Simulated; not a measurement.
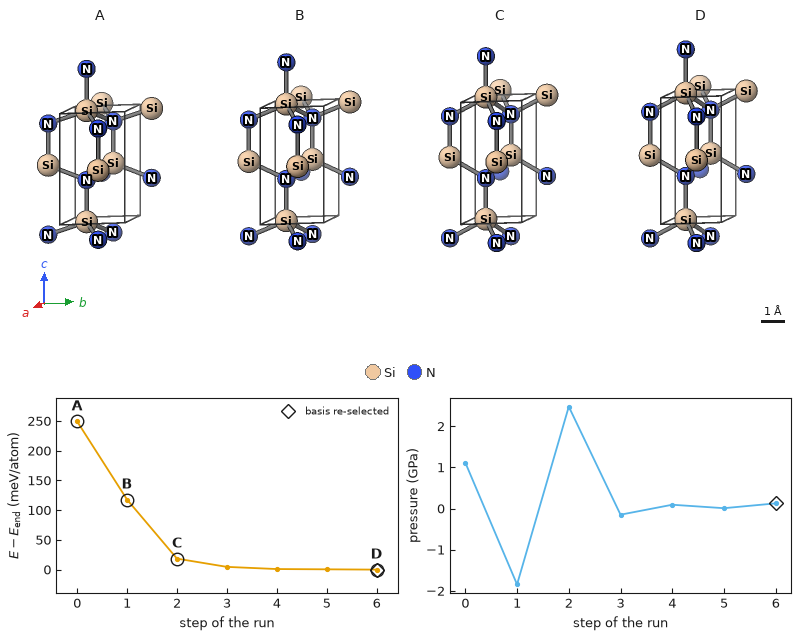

Frames of a relaxation of solid SiN (a generated structure, set up in P6_3mc) (coarse preliminary run), marked on the history of the run. A ball-and-stick model of the cell of the calculation, seen slightly off an axis.

Case: C → N on all its sites, cell and atoms relaxed.

Method: DFT r2SCAN, scalar-relativistic, plane waves, PAW. (plane-wave cutoff 500 eV; k-point mesh 6 × 6 × 4; occupations gaussian; smearing width 0.1 eV; no spin polarisation; cell and atoms relaxed; force threshold 0.05 eV/Å; at most 60 steps)

Question: What happens along the run?

Answer: The largest moves relative to the cell, 0.089 Å, are those of Si and N atoms. By element the largest moves are Si 0.089 Å, N 0.089 Å. The volume changes by −1.7 %, with a = b 3.023 → 2.809 Å (−7.1 %), c 4.963 → 5.649 Å (+13.8 %). Among the contacts that change: N–Si 1.865 → 1.944 Å, N–Si 1.851 → 1.845 Å. Bond angles that change, for instance: Si–N–Si 109.5° → 99.1°, N–Si–N 109.5° → 99.1°, Si–N–Si 109.5° → 118.5°. The space group stays P6_3mc (No. 186). After 5 accepted moves (6 points after the start) the energy has fallen by 249 meV per atom. Largest force component: 1.3 eV/Å at the start, 0.0012 eV/Å at the end. The pressure goes from 1.12 to 0.13 GPa. At 1 point the geometry stayed and the basis and grid were re-selected for the new cell (energy shift of 0.5 meV per atom at most each time). Cost: 31 s on 1 thread of Oxide Virtual Turin-like Processor (Zen 5) (shared host), peak memory 0.46 GiB. Energy changes below include the shifts from bases selected anew. From step 0 to 1: Si and N atoms move most (0.04 Å), energy −131 meV per atom. From step 1 to 2: Si and N atoms move most (0.06 Å), volume −3.6 %, energy −99.4 meV per atom. From step 2 to 6: Si and N atoms move most (0.02 Å), volume +1.9 %, energy −18.5 meV per atom.

```
step  E − E(0), meV/atom  largest force component, eV/Å  pressure, GPa  volume, Å³/atom                      note
   0                0.00                         1.3422           1.12            9.821                          
   1             -131.42                         0.9019          -1.84            9.823                          
   2             -230.77                         0.4646           2.48            9.474                          
   3             -244.66                         0.3582          -0.15            9.596                          
   4             -248.31                         0.1272           0.09            9.670                          
   5             -248.77                         0.0008           0.01            9.651                          
   6             -249.28                         0.0012           0.13            9.651  same geometry, new basis
```
